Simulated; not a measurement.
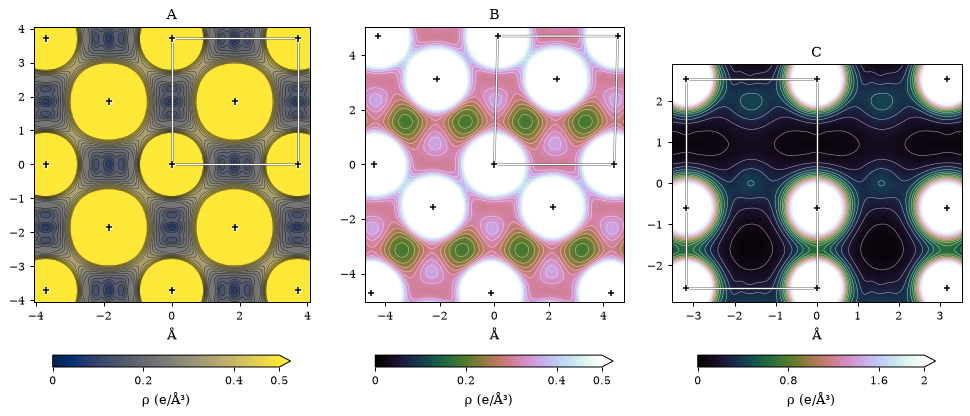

The valence pseudo-density of 3 systems, each on a plane through atoms (crosses mark nuclei in the plane).

Computed with DFT, LDA, PAW with the program's default frozen-core files, scalar-relativistic.

System 1: Tc, the (11̄0) plane of the conventional cell. Space group P-1; changed on purpose from its base cell (equal xy, yz and zx shear strains of -2 %, PAW files); computed pressure about −11 GPa in this cell; computed without spin polarisation.

```
CELL_PARAMETERS angstrom
1.34627 2.35921 -0.03743
2.74000 -0.02740 -0.02740
0.04398 0.04398 -4.39800
ATOMIC_POSITIONS crystal
Tc 0.66667 0.66667 0.75000
Tc 0.33333 0.33333 0.25000
```

System 2: Cu₃Pt, the (010) plane of the conventional cell. Space group Pm-3m; computed pressure about −12 GPa in this cell; computed without spin polarisation.

```cif
data_structure
_symmetry_space_group_name_H-M 'P 1'
_symmetry_Int_Tables_number 1
_cell_length_a 3.7100
_cell_length_b 3.7100
_cell_length_c 3.7100
_cell_angle_alpha 90.000
_cell_angle_beta 90.000
_cell_angle_gamma 90.000
_cell_volume 51.06
loop_
_atom_site_label
_atom_site_type_symbol
_atom_site_fract_x
_atom_site_fract_y
_atom_site_fract_z
_atom_site_occupancy
Cu1 Cu 0.00000 0.50000 0.50000 1
Cu2 Cu 0.50000 0.00000 0.50000 1
Cu3 Cu 0.50000 0.50000 0.00000 1
Pt1 Pt 0.00000 0.00000 0.00000 1
```

System 3: ZnO, the (010) plane of the conventional cell. Space group P6₃mc; computed pressure about 2 GPa in this cell.

```
Zn O
1.0
     3.18307    0.00000    0.00000
    -1.59153    2.75662    0.00000
     0.00000    0.00000    5.09757
Zn O
2 2
Direct
  0.33333 0.66667 0.00000
  0.66667 0.33333 0.50000
  0.33333 0.66667 0.38210
  0.66667 0.33333 0.88210
```

Match each panel to its system.

Panel A is system 2, Cu₃Pt: the plane holds Cu and Pt. Cu–Pt (2.62 Å): ρ is about 0.37 e/Å³ halfway. Panel B is system 1, Tc: the plane holds Tc. Tc–Tc (2.67 Å): ρ is about 0.43 e/Å³ halfway. Panel C is system 3, ZnO: the plane holds Zn and O. Zn–O (1.95 Å): the density is about 0.66 e/Å³ at the midpoint.

Run times: 3 timed runs behind this (inputs of 2 to 4 atoms) took 8.7 to 59 s of wall time each, on one thread of Arm Neoverse V2. Launch command of the longest: `dft run input.yaml --threads 1 --pin off --max-ram 3072MiB --backend cpu --events-out ev --progress --plain --runs-dir out`. The hosts were shared, and the program was a development build.
